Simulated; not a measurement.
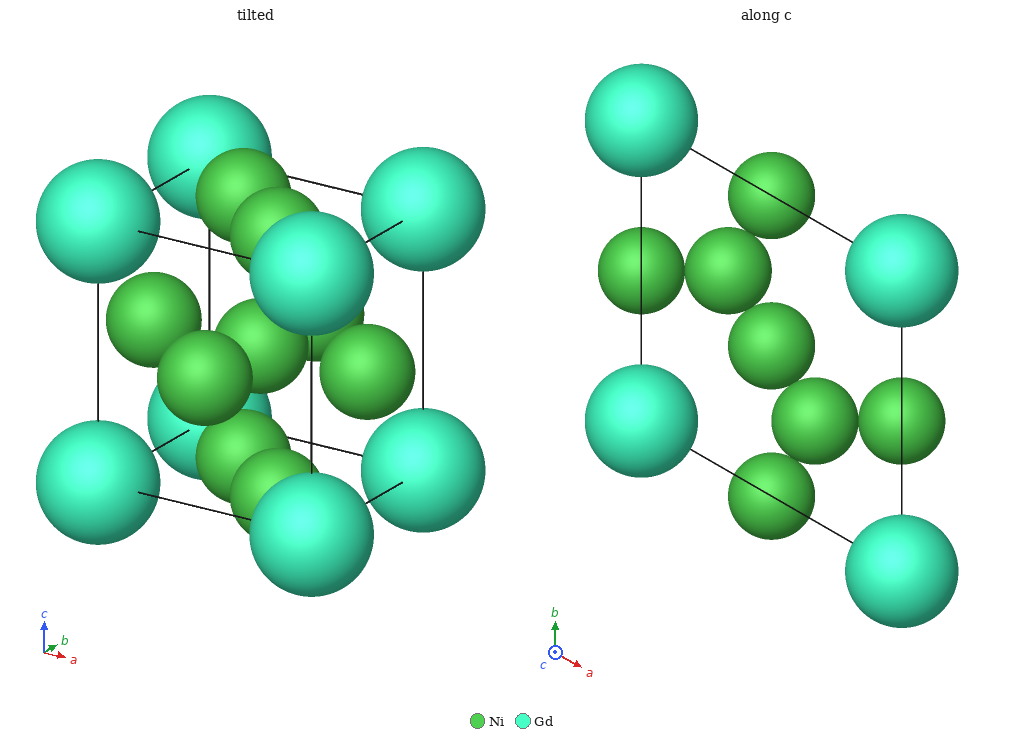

Structure drawing (spheres-only), viewed slightly off an axis and along the c axis. The conventional unit cell is drawn as a box.

The cell is given by a = 4.97 Å, b = 4.97 Å, c = 4.02 Å, α = 90.00°, β = 90.00°, γ = 120.00°.

Read off the composition.

GdNi5. The cell holds 1 Gd, 5 Ni, counting shared atoms by their share.

What is the Hermann-Mauguin symbol of the space group?

P6/mmm (No. 191), with Ni on 2c, Gd on 1a and Ni on 3g.

Give the prototype.

CaCu₅ type.

The picture shows a structure as deposited in the Crystallography Open Database, scaled to 104.0 % of the listed volume; the geometry isn't optimised. It went into a calculation with the program.

At this level of theory the cell isn't at rest (stretched, at -5 GPa), so its distances can differ from those at equilibrium, the more so the softer the solid.

Time and hardware: the run behind this (6 atoms in its input) needed 8 min of wall time on one thread of Arm Neoverse V1, with a peak memory of 1.1 GiB. The host was shared with other jobs. The program was a development build.
